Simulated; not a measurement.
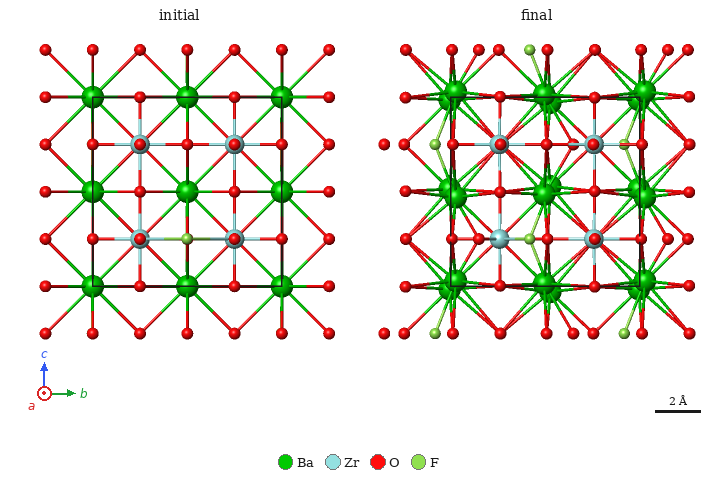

The structure of a defect cell of composition Ba$_{4}$Zr$_{4}$O$_{12}$F (cell charge −1) before (left) and after (right) a relaxation, at one scale.

A ball-and-stick model of the conventional cell (2 times the calculation's cell) (origin shifted), seen along the a axis. Lengths and directions refer to the drawn axes.

Case: F interstitial, charge -1, atoms relaxed.

The calculation used DFT PBE, scalar-relativistic, plane waves, PAW.

The input:
```yaml
crystal:
  lattice:
    - [-4.2268118227, 4.2268118227, 4.2268118227]
    - [4.2268118227, -4.2268118227, 4.2268118227]
    - [4.2268118227, 4.2268118227, -4.2268118227]
  atoms:
    - { symbol: Ba, position: [0.0, 0.5, 0.5] }
    - { symbol: Ba, position: [0.5, 0.0, 0.5] }
    - { symbol: Ba, position: [0.5, 0.5, 0.0] }
    - { symbol: Ba, position: [0.0, 0.0, 0.0] }
    - { symbol: Zr, position: [0.5, 0.5, 0.5] }
    - { symbol: Zr, position: [0.0, 0.0, 0.5] }
    - { symbol: Zr, position: [0.0, 0.5, 0.0] }
    - { symbol: Zr, position: [0.5, 0.0, 0.0] }
    - { symbol: O, position: [0.25, 0.5, 0.25] }
    - { symbol: O, position: [0.75, 0.0, 0.25] }
    - { symbol: O, position: [0.75, 0.5, 0.75] }
    - { symbol: O, position: [0.25, 0.0, 0.75] }
    - { symbol: O, position: [0.25, 0.25, 0.5] }
    - { symbol: O, position: [0.75, 0.75, 0.5] }
    - { symbol: O, position: [0.75, 0.25, 0.0] }
    - { symbol: O, position: [0.25, 0.75, 0.0] }
    - { symbol: O, position: [0.5, 0.75, 0.75] }
    - { symbol: O, position: [0.0, 0.25, 0.75] }
    - { symbol: O, position: [0.0, 0.75, 0.25] }
    - { symbol: O, position: [0.5, 0.25, 0.25] }
    - { symbol: F, position: [0.2492404189, 0.2536311315, -0.0001433852] }
total_charge: -1
basis:
  ecutwfc: 420
  xc_grid: 2
kpoints:
  mp_grid: { grid: [2, 2, 2], shift: [0.5, 0.5, 0.5] }
hamiltonian:
  xc: pbe
scf:
  occupations: { method: gaussian, width: 0.02 }
output:
  forces: true
  stress: false
  eigenvalues: true
  write_density: true
  write_potential: true
  elf: true
  volumetric_format: npy
relax:
  adjacent_minimum: "off"
  f_tol: 0.02
  max_steps: 60
```

Launched with:
```bash
dft run input.yaml --threads 4 --pin off --max-ram 8192MiB --backend cpu --events-out ev --progress --plain --runs-dir out
```

What changed between the two?

Answer. The atom that moves furthest is O18 (0.86 Å along −b). Largest moves by element: O 0.86 Å, F 0.68 Å, Ba 0.33 Å, Zr 0.22 Å. The lattice vectors keep their values. Some distances before and after: Ba3–O18 2.989 → 3.974 Å, Zr6–F21 2.988 → 2.335 Å, Zr7–F21 2.963 → 2.333 Å, Zr5–F21 2.990 → 3.576 Å. Bonds break: Ba3–O18 (2.99 → 3.97 Å), Ba4–O18 (2.99 → 3.97 Å). Among the angles between lasting bonds that change: Zr6–O18–Zr7 180.0° → 128.1°, Ba3–F21–Ba4 178.6° → 137.3°, O12–Zr6–O18 90.0° → 127.6°. The energy falls by 3.684 eV per cell of the calculation in 12 accepted moves (13 points after the start). Largest force component: 3.4 eV/Å at the start, 0.003 eV/Å at the end. The line search rejected the trial step at point 4 of the run, counted from 0.

Limits of the set-up: the periodic images lie only 7.3 Å apart, so the values are limited by the cell's size; the cell is charged, on a uniform background, and energies carry no finite-size correction.

Cost: the PBE relaxation behind this (21 atoms in its input) took 1.8 min on 4 threads of Arm Neoverse V1, with a peak memory of 0.93 GiB. The host was shared, and the program was a development build.
